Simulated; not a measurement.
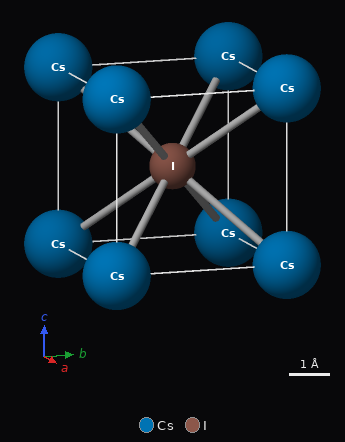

*The input geometry (ball-and-stick view of the cell of the calculation, seen slightly off an axis).*

Phonon calculation of CsI

CsI (Pm-3m, 2 atoms in the cell), computed with DFT, PBEsol, PAW with the program's default frozen-core files, scalar-relativistic; harmonic phonons by finite displacements, no spin polarisation.

The structure derives from an entry of the Crystallography Open Database. It belongs to a series of runs on one base structure; here: zone-centre phonons by PAW.

## Input file
```yaml
crystal:
  lattice:
    - [4.50319263708, 0.0, 0.0]
    - [0.0, 4.50319263708, 0.0]
    - [0.0, 0.0, 4.50319263708]
  atoms:
    - { symbol: Cs, position: [0.0, 0.0, 0.0] }
    - { symbol: I, position: [0.5, 0.5, 0.5] }
kpoints:
  mp_grid: { grid: [6, 6, 6] }
scf:
  occupations: { method: fixed }
hamiltonian:
  xc: pbesol
  pseudopotentials: { kind: paw }
phonons:
  supercell: [1, 1, 1]
```

Command:
```bash
dft run input.yaml --threads 1 --pin off --max-ram 3072MiB --backend cpu --events-out ev --progress --plain --runs-dir out
```

## Log
```
Engine: dft, x86_64-unknown-linux-gnu
Pseudopotentials: kind: paw
Pseudopotential: Cs, paw, valence charge 9, recommended cutoff 420 eV (normal), Cs.paw
Pseudopotential: I, paw, valence charge 17, recommended cutoff 420 eV (normal), I.paw
Functional definition: PBEsol
  exchange = pbesol_x
  correlation = pbesol_c
Crystal: 2 atoms, lattice volume = 91.319 Å³
Basis set: ecut = 420 eV, 1791 PW (Γ), exchange–correlation on 64×64×64 points (8 copies of the dense FFT grid, shifted against one another)
Bands: 17, of which v1, the nominal top of the filled ones, is band 13 counted from 1 (12 counted from 0)
Symmetry: 48 space group operations
k-points: 20 of 216
Non-local potential: Cs, projectors of the file, l = 0: 3, l = 1: 2, l = 2: 2, l = 3: 2
Non-local potential: I, projectors of the file, l = 0: 2, l = 1: 2, l = 2: 2, l = 3: 2
PAW form: soft (Blöchl's): semilocal exchange-correlation on the pseudo side does not see the compensation charge
PAW frozen core: Cs, regenerated for the run's functional, and the local potential with it (the file was generated under x = pbe(κ = 0.804, μ = 0.2195149727645171), c = pbe(β = 0.06672455060314922))
PAW frozen core: I, regenerated for the run's functional, and the local potential with it (the file was generated under x = pbe(κ = 0.804, μ = 0.2195149727645171), c = pbe(β = 0.06672455060314922))
PAW one-centre angular grid: Cs, 194 points (default); XC on 64 Gauss nodes
PAW one-centre angular grid: I, 590 points (default); XC on 64 Gauss nodes
Initial density: superposition of atomic densities (neutral atoms: chi_scale 0, normalization atom), corrected by the library's trained network
Initial wavefunctions: pseudopotential atomic-orbital guess
Functional: x = pbesol(κ = 0.804, μ = 0.12345679012345678), c = pbesol(β = 0.046)
SCF iter   1: F=—  HF=-13021.172338 eV  |F-HF|=—  |Δ(HF+E_count)|=         —  Δρ=1.69e-3  dr2=3.28e-3  ethr=1.77e-3  ⟨swp⟩=5.9  Hψ=1607  notcnv=0  defer=33
preconditioner: auto → Resta (q_TF=auto, 2.213 Å⁻¹)  ε∞=2.8  [insulator: Δε(μ)=3.844 eV  Ē_g=10.822 eV  n_scr=18 (ndim 8)  ℏωp=14.5 eV  f_vac=0.008  ε∞_Penn≈2.8]
SCF iter   2: F=—  HF=-13021.172330 eV  |F-HF|=—  |Δ(HF+E_count)|=   7.22e-6  Δρ=8.97e-4  dr2=7.95e-4  ethr=1.26e-5  ⟨swp⟩=3.1  Hψ=746  notcnv=0  defer=36
SCF iter   3: F=—  HF=-13021.172763 eV  |F-HF|=—  |Δ(HF+E_count)|=   4.33e-4  Δρ=2.21e-4  dr2=5.06e-5  ethr=3.06e-6  ⟨swp⟩=2.0  Hψ=512  notcnv=0  defer=36
SCF iter   4: F=—  HF=-13021.172824 eV  |F-HF|=—  |Δ(HF+E_count)|=   6.08e-5  Δρ=2.60e-5  dr2=4.73e-7  ethr=1.95e-7  ⟨swp⟩=2.0  Hψ=528  notcnv=0  defer=36
SCF iter   5: F=—  HF=-13021.172828 eV  |F-HF|=—  |Δ(HF+E_count)|=   3.41e-6  Δρ=5.13e-6  dr2=2.29e-8  ethr=1.82e-9  ⟨swp⟩=2.1  Hψ=508  notcnv=0  defer=32
SCF iter   6: F=—  HF=-13021.172828 eV  |F-HF|=—  |Δ(HF+E_count)|=   4.38e-8  Δρ=1.07e-6  dr2=9.98e-10  ethr=8.81e-11  ⟨swp⟩=2.0  Hψ=600  notcnv=0  defer=32
SCF iter   7: F=-13021.172828 eV  HF=-13021.172828 eV  |F-HF|=4.18e-11  |Δ(HF+E_count)|=   1.81e-9  Δρ=1.31e-7  dr2=1.39e-11  ethr=1.00e-12  ⟨swp⟩=9.8  Hψ=2139  notcnv=0
SCF 1 converged in 7 iterations: F = -13021.172828 eV  dr2 = 1.39e-11
  greatest PAW one-centre occupation: 0.999 electrons in one spin orbital (limit 2), on the I atom at site 1 (counted from 0), in its partial waves of l = 2
Symmetry: 6 space group operations
k-points: 32 of 216 (time reversal used)
Initial density: handed on by an earlier stage of this run
Initial wavefunctions: those handed on with the density
iter 1 solved again at ethr=1.95e-8 eV; its pass at ethr=3.10e-3 eV (dr2=5.08e-6 eV) is discarded
SCF iter   1: F=—  HF=-13021.172823 eV  |F-HF|=—  |Δ(HF+E_count)|=         —  Δρ=5.53e-5  dr2=6.55e-6  ethr=1.95e-8  ⟨swp⟩=3.0  Hψ=2831  notcnv=0  defer=51
preconditioner: auto → Resta (q_TF=auto, 2.213 Å⁻¹)  ε∞=2.8  [insulator: Δε(μ)=3.854 eV  Ē_g=10.825 eV  n_scr=18 (ndim 8)  ℏωp=14.5 eV  f_vac=0.006  ε∞_Penn≈2.8]
SCF iter   2: F=—  HF=-13021.172825 eV  |F-HF|=—  |Δ(HF+E_count)|=   1.44e-6  Δρ=2.40e-5  dr2=1.20e-6  ethr=1.95e-8  ⟨swp⟩=2.0  Hψ=667  notcnv=0  defer=33
SCF iter   3: F=—  HF=-13021.172825 eV  |F-HF|=—  |Δ(HF+E_count)|=   3.98e-7  Δρ=4.66e-6  dr2=2.36e-8  ethr=4.62e-9  ⟨swp⟩=2.0  Hψ=727  notcnv=0  defer=30
SCF iter   4: F=—  HF=-13021.172825 eV  |F-HF|=—  |Δ(HF+E_count)|=  8.64e-10  Δρ=1.33e-6  dr2=2.11e-9  ethr=9.07e-11  ⟨swp⟩=2.3  Hψ=761  notcnv=0  defer=30
SCF iter   5: F=—  HF=-13021.172825 eV  |F-HF|=—  |Δ(HF+E_count)|=   1.10e-9  Δρ=3.24e-7  dr2=7.78e-11  ethr=8.13e-12  ⟨swp⟩=2.6  Hψ=976  notcnv=0  defer=30
SCF iter   6: F=-13021.172825 eV  HF=-13021.172825 eV  |F-HF|=0.00e0  |Δ(HF+E_count)|=  7.82e-11  Δρ=6.24e-8  dr2=3.67e-12  ethr=1.00e-12  ⟨swp⟩=6.2  Hψ=2404  notcnv=0
SCF 2 converged in 6 iterations: F = -13021.172825 eV  dr2 = 3.67e-12
iter 1 solved again at ethr=1.05e-7 eV; its pass at ethr=3.10e-3 eV (dr2=2.73e-5 eV) is discarded
SCF iter   1: F=—  HF=-13021.172825 eV  |F-HF|=—  |Δ(HF+E_count)|=         —  Δρ=1.14e-4  dr2=9.98e-6  ethr=1.05e-7  ⟨swp⟩=3.0  Hψ=2919  notcnv=0  defer=47
SCF iter   2: F=—  HF=-13021.172826 eV  |F-HF|=—  |Δ(HF+E_count)|=   1.17e-6  Δρ=5.28e-5  dr2=9.08e-7  ethr=3.84e-8  ⟨swp⟩=2.1  Hψ=949  notcnv=0  defer=33
SCF iter   3: F=—  HF=-13021.172825 eV  |F-HF|=—  |Δ(HF+E_count)|=   9.46e-7  Δρ=1.67e-5  dr2=7.32e-8  ethr=3.49e-9  ⟨swp⟩=2.9  Hψ=885  notcnv=0  defer=30
SCF iter   4: F=—  HF=-13021.172825 eV  |F-HF|=—  |Δ(HF+E_count)|=   1.18e-8  Δρ=1.48e-6  dr2=3.50e-9  ethr=2.81e-10  ⟨swp⟩=2.0  Hψ=961  notcnv=0  defer=30
SCF iter   5: F=—  HF=-13021.172825 eV  |F-HF|=—  |Δ(HF+E_count)|=   1.36e-9  Δρ=3.52e-7  dr2=8.02e-11  ethr=1.34e-11  ⟨swp⟩=2.7  Hψ=811  notcnv=0  defer=30
SCF iter   6: F=-13021.172825 eV  HF=-13021.172825 eV  |F-HF|=3.64e-12  |Δ(HF+E_count)|=  8.91e-11  Δρ=3.50e-8  dr2=1.41e-12  ethr=1.00e-12  ⟨swp⟩=6.2  Hψ=2413  notcnv=0
SCF 3 converged in 6 iterations: F = -13021.172825 eV  dr2 = 1.41e-12
SCF converged after 7 iterations
Free energy (F): -13021.172828 eV
Harris-Foulkes:  -13021.172828 eV  (|F-HF|=4.18e-11)
Internal energy: -13021.172828 eV  (E = F + TS)
E sigma→0 (E₀):  -13021.172828 eV
Fermi energy:    4.253009 eV
--- Per-component energies (eV) ---
  E_band       = -427.223115
  E_kinetic    = 332.302838
  E_local      = -2402.766263  (includes V_loc(G=0)·N_el)
  E_nonlocal   = -57.070316
  E_hartree    = 1197.916615
  E_xc         = -300.510049
  E_vxc        = -255.465853  (∫ρ·V_xc dr)
  E_paw        = -9720.814198  (= ΣΔE_a)
  E_vpaw       = -440.056782  (= ΣTr[D̂ρ^β])
  E_aug_tail   = 0.000010  (compensation charges beyond the density's cutoff)
  E_ewald      = -2070.787768
  E_core_change = 0.556302  (= ΣΔE_core)
  E_smearing   = -0.000000  (= −TS)
  E_closure    = 0.000000  (closes the sum)
  Σ components = -13021.172828   (vs F -13021.172828, Δ=0.00e0)
--- Forces (eV/Å), atoms counted from 1 ---
  atom   1  Cs     0.00000000     0.00000000     0.00000000
  atom   2  I     -0.00000000    -0.00000000    -0.00000000
  max |Σ_I F_I| component: 4.21e-30 eV/Å
--- Band table (eV; the first three rows and the last of 20) ---
  k-point 0: bands = ["-38.6483", "-38.6483", "-38.6483", "-38.6467", "-38.6467", "-16.0414", "-6.5075", "-2.7165", "-2.7165", "-2.7165", "4.1745", "4.1745", "4.1745", "8.1073", "8.2811", "8.2811", "12.1112"]
  k-point 1: bands = ["-38.6483", "-38.6483", "-38.6483", "-38.6467", "-38.6466", "-16.0338", "-6.5118", "-2.7614", "-2.6973", "-2.6973", "3.6508", "4.1293", "4.1293", "8.4529", "8.6807", "8.9783", "12.0012"]
  k-point 2: bands = ["-38.6483", "-38.6483", "-38.6483", "-38.6467", "-38.6465", "-16.0185", "-6.5234", "-2.8349", "-2.6581", "-2.6581", "2.8760", "4.0358", "4.0358", "8.9312", "9.8992", "10.3825", "11.6326"]
  k-point 19: bands = ["-38.6484", "-38.6484", "-38.6484", "-38.6463", "-38.6463", "-15.9582", "-6.1985", "-3.0058", "-3.0058", "-3.0058", "2.8194", "2.8194", "2.8194", "11.4613", "11.4613", "11.4613", "12.2792"]
--- Phonons: 2 displaced members + reference (amplitude 0.0025 Å, Σ member SCF iterations 12) ---
  symmetry images taken by strict's conditions (phonons.symmetry_images: auto; settled by no image being taken that strict refuses)
  ASR residual: 4.670e-4 → 0.000e0 eV/Å²; symmetrization residual: 5.502e-4 eV/Å²
  largest component of a force at the reference: 4.2e-30 eV/Å
  ASR residual per site (eV/Å²): 4.67e-4 6.23e-5
  Γ frequencies (cm⁻¹): 0.00 0.00 0.00 58.77 58.77 58.77
  density of states and harmonic sums: on the 14×14×14 q-mesh, interpolated from the force constants of a 1×1×1 supercell (no non-analytic term)
  largest difference from the sums on the solved wave vectors: F 8.40e-1 eV, S 1.10e-3 and C_V 2.58e-4 eV/K
  zero-point energy: 0.015161 eV/cell   skipped modes (ω ≤ 0): 3   left out of the sums: 1.82e-4 of the cell's modes: C_V's classical limit lies that fraction below 3 k_B per atom; for a crystal, a wire or a layer, F and S can be off by more, and a phonons.interpolated_qmesh denser along its periods is the remedy for the sampling
```

## Key numbers

```tsv
quantity	value
outcome	converged
space group (tolerance 0.01 Å)	Pm-3m (221)
electrons treated	26
free energy	−13021.1728 eV
Fermi energy	4.253 eV
gap on the k-point mesh	3.85 eV
largest force (length of the vector)	under 0.001 eV/Å
hardware	1 thread of Intel Xeon (Granite Rapids), 64 GiB of memory available, shared host
wall time	4.8 s
peak memory	0.41 GiB
```
